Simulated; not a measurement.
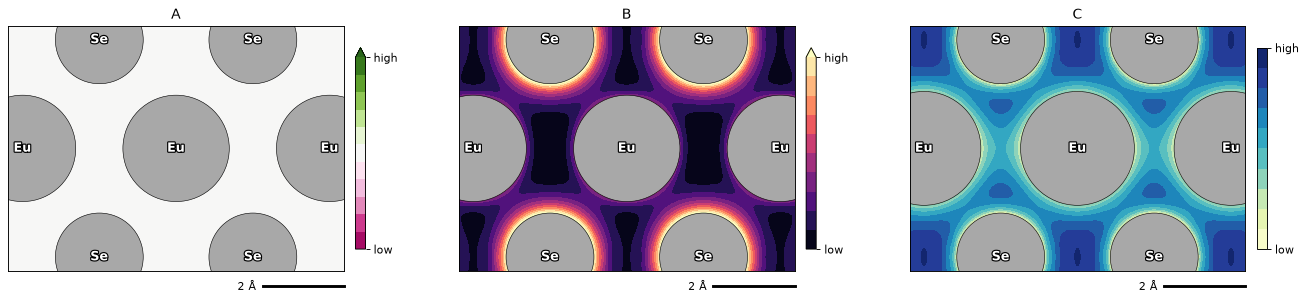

EuSe: 3 fields on the (101̄) plane of the conventional cell, with unlabelled colour scales. Grey discs cover the atomic cores.

Space group Pm-3m; a structure from a database of computed crystals, not necessarily the ambient phase; computed pressure about −5 GPa in this cell; no Hubbard U on the f states and no spin–orbit coupling; spin-polarised.

Method: DFT, PBEsol, PAW with the program's default frozen-core files, scalar-relativistic.

**Match the panels to the quantities (electrostatic potential energy of an electron, spin density and valence pseudo-density).**

Panel A: spin density (confined to the magnetic sites and close to zero elsewhere). Panel B: valence pseudo-density. Panel C: electrostatic potential energy of an electron (low next to the atoms, rising into the space between them). From the grid: Eu–Se (3.27 Å): ρ at the midpoint is about 0.14 e/Å³.

Time and hardware: the run behind this (2 atoms in its input) took 12 s (wall time) on one thread of Arm Neoverse V2, with a peak memory of 0.42 GiB. The host was shared with other jobs. The program was a development build.
